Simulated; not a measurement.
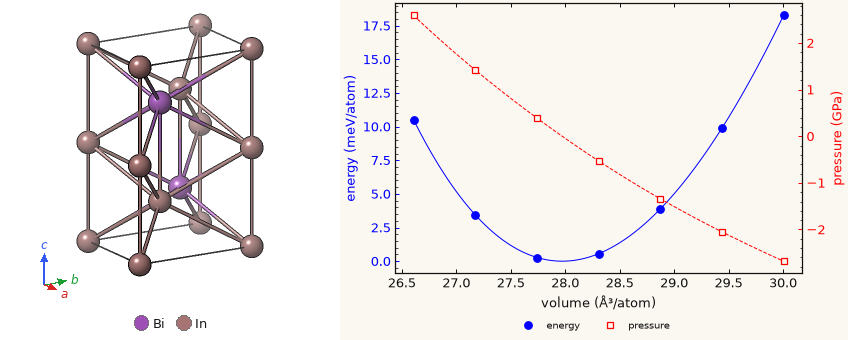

The figure shows the energy and pressure against volume for In₂Bi, space group P6_3/mmc (No. 194). The conventional cell is drawn beside the plot.

Cell as given: a = 5.476 Å, b = 5.476 Å, c = 6.540 Å, α = 90.00°, β = 90.00°, γ = 120.00°; 6 atoms.

Calculation: plane-wave DFT, no spin polarisation; energies at scaled volumes of the given cell, shape and fractions fixed, counted from the fit's minimum, third-order Birch-Murnaghan fit. Level: PBEsol.

k mesh 6×6×4; occupations Fermi–Dirac; smearing width 0.05 eV; potentials built-in PAW; wave cutoff 420 eV; density cutoff 1680 eV.

Question: What equilibrium volume and bulk modulus follow from the curve?

Answer: A third-order Birch–Murnaghan fit gives V0 = 27.97 Å³/atom, B0 = 45.7 GPa and B′ = 5.1.

Question: How does the pressure vary with volume?

Answer: It falls from 2.59 GPa at volume 26.61 Å³/atom to −2.68 GPa at 30.00 Å³/atom, and changes sign near 27.98 Å³/atom.

Note: spin-orbit coupling left out, heavy elements; the atomic fractions, and in a volume scan the shape, are frozen while scaling, which makes layered, chain and framework solids too stiff.

The computed values:

| volume (Å³/atom) | energy (meV/atom) | pressure (GPa) |
| --- | --- | --- |
| 26.61 | 10.49 | 2.59 |
| 27.17 | 3.45 | 1.42 |
| 27.74 | 0.27 | 0.39 |
| 28.31 | 0.55 | −0.53 |
| 28.87 | 3.88 | −1.34 |
| 29.44 | 9.89 | −2.05 |
| 30.00 | 18.26 | −2.68 |

A run of the PBEsol equation of state behind this (6 atoms in its input) took 43 s (wall time) on one thread of Intel Xeon at 2.3 GHz. The host was shared, and the program was a development build.
